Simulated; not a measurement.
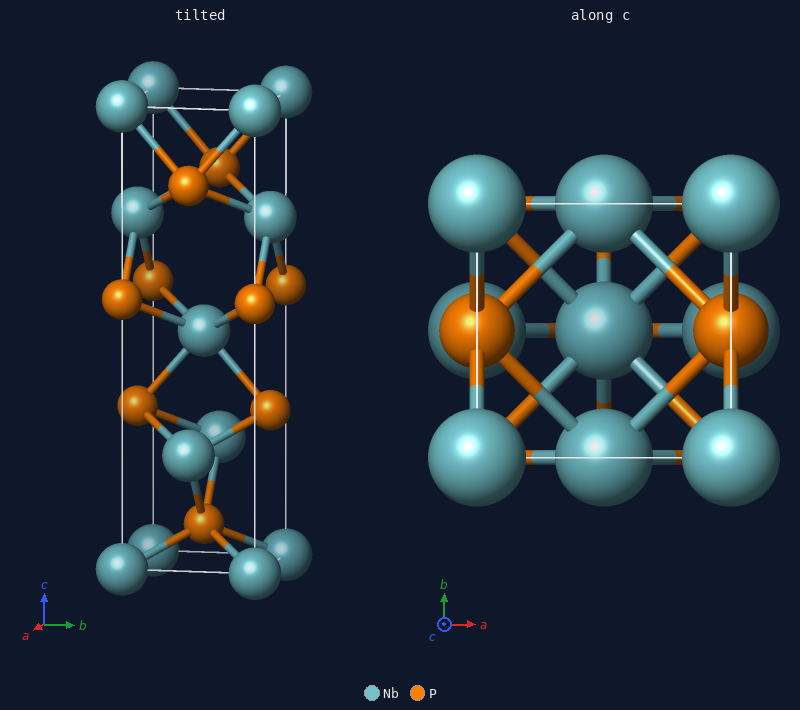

The figure gives a ball-and-stick picture of the atoms, viewed slightly off an axis and along the c axis. The edges of the conventional unit cell are marked.

Give a description of the structure.

The formula is NbP. Space group I4_1md (No. 109), lattice body-centred tetragonal. Cell content: 4 Nb, 4 P, that is 4 formula units. The coordination shell of Nb holds six P in a trigonal prismatic arrangement. P is linked to six Nb in a trigonal prismatic arrangement. Some metal-metal contacts may not be counted. The bonds build a three-dimensional framework.

Origin of the cell: a structure listed in the Materials Project. Earlier steps of the study may have refined or changed the cell and positions. It went into a calculation with the program.

The r2SCAN single point behind this (4 atoms in its input) took 20 s (wall time) on one thread of Arm Neoverse V2, with a peak memory of 0.44 GiB. The host was shared, and the program was a development build.
